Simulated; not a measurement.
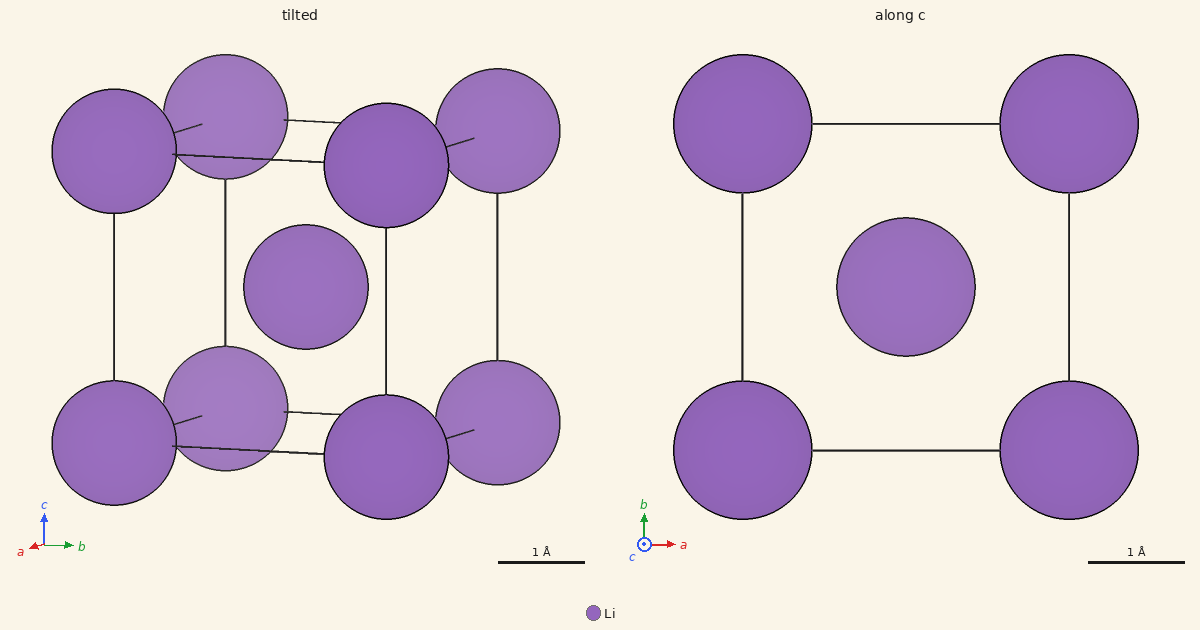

View slightly off an axis and along the c axis, drawn as a spheres-only model. The wireframe shows the conventional unit cell.

Li, body-centred cubic (W type), space group Im-3m (No. 229), a = 3.432 Å, b = 3.432 Å, c = 3.432 Å, α = 90.00°, β = 90.00°, γ = 90.00°. The structure comes from a measured structure from the Crystallography Open Database. Earlier steps of the study may have refined or changed the cell and positions. A calculation with the program used it as input.

This one geometry was computed with an electronic-structure code (DFT, plane waves, PAW) at three levels of theory: PBEsol, r2SCAN and PBE.

How does the band gap change with the level of theory?

All levels give a metal.

Collect the results in a table.

| level | cutoff (eV) | k-mesh of the run's cell | gap (eV) | pressure (GPa) |
| --- | --- | --- | --- | --- |
| PBEsol | 420 | 16×16×16 | metal | 0.0 |
| r2SCAN | 500 | 16×16×16 | metal | 0.6 |
| PBE | 420 | 16×16×16 | metal | 0.0 |

Gaps are taken on the k-mesh, the band path or extra points of each run.

Wall-clock times, where recorded: r2SCAN single point, 74 s; PBEsol single point, 98 s. They ran on one thread of Arm Neoverse V2. The times give a sense of scale, and aren't a controlled comparison. The hosts were shared, and the program was a development build.
